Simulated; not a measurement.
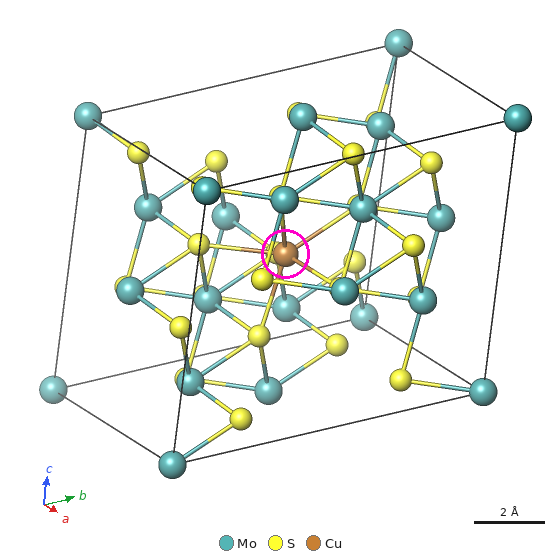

Shown here is a ball-and-stick view of the crystal, taken slightly off an axis. Thin lines show the supercell, with boundary atoms drawn in all their periodic places. The host is MoS₂, in a cell of 36 sites, and the cell carries a charge of +1. A ring marks the defect's site.

Question: What kind of defect was put in?

Answer: An interstitial copper atom. It is bonded to six S in a distorted trigonal prismatic arrangement at about 2.5 Å. Some metal-metal contacts may not be counted.

Level of theory and settings: DFT PBE+D3(BJ), scalar-relativistic, plane waves, PAW, a basis cut at 420 eV, Brillouin-zone sampling on a 2×2×2 mesh, Gaussian smearing of 0.01 eV, collinear spins.

Question: Is there a net moment in the defective cell?

Answer: No net moment in this solution.

The atoms were relaxed in the host's cell with DFT PBE+D3(BJ), scalar-relativistic, plane waves, PAW.

The PBE+D3(BJ) relaxation behind this (37 atoms in its input) took 3.1 min (wall time) on 4 threads of Arm Neoverse V2, with a peak memory of 3 GiB. The machine was shared, so the time is rough. The program was a development build.
